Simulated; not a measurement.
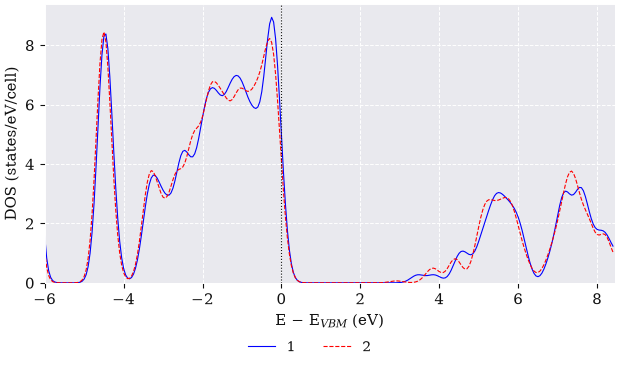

Densities of states of two runs on CdHClO, space group P6_3mc, 8 atoms in the cell, each from its own valence-band top, built from the levels of each run's k mesh with Gaussians 0.4 eV wide, which blur the band edges.

Base run: DFT with r2SCAN, PAW plane waves, no spin polarisation, 6×6×2 k mesh, 500 eV cutoff, Fermi-Dirac smearing of 0.1 eV.

The second run changes kpoints.mp_grid.shift from [0, 0, 0] to [0.5, 0.5, 0.5].

> Which curve is the changed run?

Curve 1. The base run has a gap of 2.91 eV on its mesh; the changed run has a gap of 3.45 eV on its mesh. The shifted mesh leaves out Γ and other symmetric points, so it misses a band edge and overstates the gap. The free energy falls by 0.1 meV an atom.

On the base run: The atoms aren't at rest in this cell (largest force 3.0 eV/Å), so the relaxed material can differ.

Run times: of two timed runs behind this (inputs of 8 atoms), the shorter took 14 s of wall time and the longer 15 s, on one thread of Arm Neoverse V1. The hosts were shared, so the times are rough. The program was a development build.
